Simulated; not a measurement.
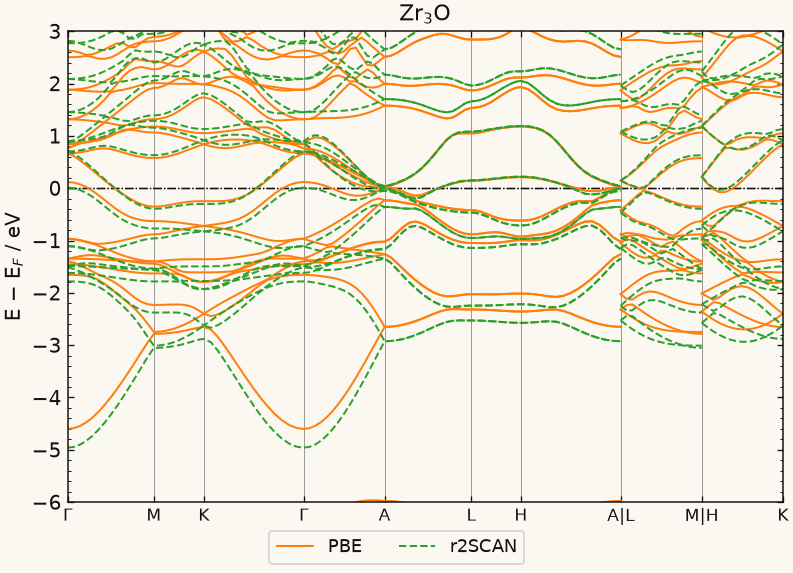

Band structures of Zr₃O, space group P6_322, 8 atoms in the cell, by two methods on the same cell. Each is counted from its own Fermi level.

### How do the methods compare?

Both give a metal. The 10 bands that come within 1 eV of the Fermi level differ by 0.08 eV on average and by 0.17 eV at most (between M and K).

Settings. PBE: DFT PBE, scalar-relativistic, plane waves, PAW, no spin polarisation, 12×12×8 k mesh, 420 eV cutoff. r2SCAN: DFT r2SCAN, scalar-relativistic, plane waves, PAW, no spin polarisation, 12×12×8 k mesh, 500 eV cutoff, Gaussian smearing of 0.1 eV.

Timing: of two timed runs behind this (inputs of 8 atoms), the shorter took 5.6 min of wall time and the longer 8.5 min, on one thread of Arm Neoverse V2. The hosts were shared with other jobs. The program was a development build.
